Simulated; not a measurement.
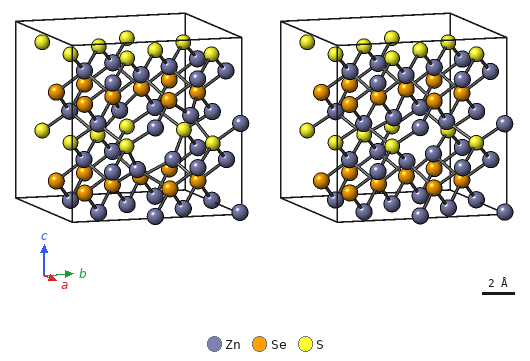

Two geometries of a defect cell of composition Zn32Se16S15 (cell charge +1) (coarse preliminary run), drawn at one scale. One is the start of a relaxation, the other its converged end. The picture is a ball-and-stick view of the cell of the calculation (origin shifted), seen slightly off an axis.

These are results of DFT PBE, scalar-relativistic, plane waves, PAW, not measurements. Set-up: plane-wave cutoff 420 eV; k-point mesh 1 × 1 × 1; occupations gaussian; smearing width 0.01 eV; collinear spin; atoms relaxed in a fixed cell; force threshold 0.025 eV/Å; at most 45 steps.

Question: Which geometry has the lower energy?

Answer: The left one is the relaxed one. Case: S vacancy (site b), charge +1, atoms relaxed at the host's cell. The largest moves, 0.76 Å, are those of Zn atoms. By element the largest moves are Zn 0.76 Å, S 0.11 Å, Se 0.09 Å. The cell doesn't change. Near-neighbour distances that change, for instance: S–Zn 2.397 → 2.274 Å, Se–Zn 2.483 → 2.382 Å, S–Zn 2.389 → 2.345 Å, S–Zn 2.375 → 2.359 Å. Among the angles between lasting bonds that change: Zn–S–Zn 115.7° → 97.4°, Zn–Se–Zn 114.5° → 96.2°, Se–Zn–S 106.4° → 120.5°. The energy falls by 0.972 eV per cell of the calculation in 6 accepted moves (7 points after the start). Largest force component: 0.15 eV/Å at the start, 0.013 eV/Å at the end. The line search rejected the trial step at point 6 of the run, counted from 0.

Limits of the set-up: the cell is charged, on a uniform background, and energies carry no finite-size correction.

Timing: the PBE relaxation behind this (63 atoms in its input) needed 3.9 min (wall time) on 4 threads of Intel Xeon 6975P-C (Granite Rapids), with a peak memory of 3.4 GiB. Command: `dft run input.yaml --threads 4 --pin off --max-ram 8192MiB --backend cpu --events-out ev --progress --plain --runs-dir out`. The machine was shared, so the time is rough. The program was a development build.
